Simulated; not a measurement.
## Electronic structure of N in real space

```
N
1.0
     5.81510    0.00000    0.00000
     0.00000    5.81510    0.00000
     0.00000    0.00000    5.81510
N
8
Direct
  0.04586 0.45414 0.54586
  0.45414 0.54586 0.04586
  0.54586 0.04586 0.45414
  0.95414 0.95414 0.95414
  0.93610 0.56390 0.43610
  0.56390 0.43610 0.93610
  0.43610 0.93610 0.56390
  0.06390 0.06390 0.06390
```

Space group P2₁3; a structure from a database of computed crystals, not necessarily the ambient phase; not relaxed (largest force 1.7 eV/Å); computed pressure about −3 GPa in this cell.

All numbers below come from an electronic-structure code, Kohn-Sham DFT of a periodic cell, LDA, built-in PAW.

The density is the valence pseudo-density of a PAW calculation; it isn't the true density close to the nuclei.

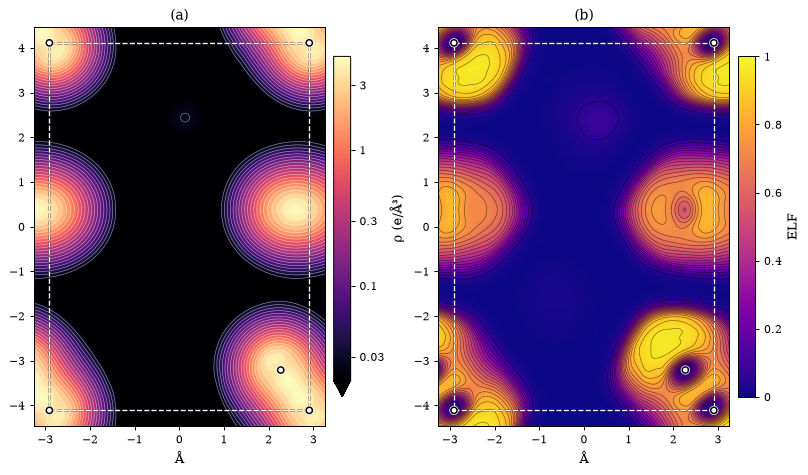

Figure 1. (a) valence electron density; (b) electron localisation function on the (011) plane of the conventional cell. Circles mark the nuclei in the plane (N).

Question: What does the map show?

Answer: Atoms in the plane: N. Atoms just off the plane (N, 0.4 Å away) can leave unmarked features too. N–N (1.11 Å): the density is about 4.6 e/Å³ at the midpoint; the ELF peaks at about 0.85 between the atoms (inside overlapping PAW spheres, so only a guide): a multiple bond. The density dies away to nearly zero in the voids. The ELF also peaks beside N, away from the bonds: lone-pair regions.

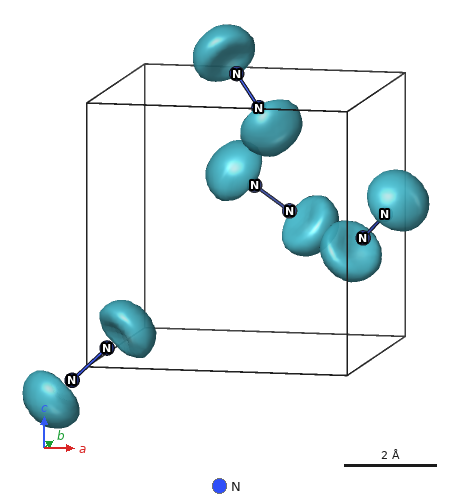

Figure 2. Isosurface of the electron localisation function at 0.9 (cyan), seen slightly off an axis. Only the valence region is drawn (cores and ρ < 0.01 e/Å³ removed). Sticks mark near contacts.

Question: What do the ELF domains correspond to?

Answer: The surface consists of eight lobes on N, pointing away from the bonds (lone pairs), counted in one cell of 8 atoms. Any copies at cell faces, edges or corners count once.

Question: Metal or insulator at this level of theory?

Answer: It is gapped, with a Kohn–Sham gap of 7.3 eV on the k-point mesh (the band edges may lie off the mesh, which would make the gap smaller).

The LDA band structure behind this (8 atoms in its input) took 17 s (wall time) on 4 threads of Intel Xeon at 2.5 GHz (Skylake/Cascade Lake), with a peak memory of 0.63 GiB. Command: `dft run input.yaml --threads 4 --pin off --max-ram 11264MiB --backend cpu --events-out ev --progress --plain --runs-dir out`. The host was shared with other jobs. The program was a development build.
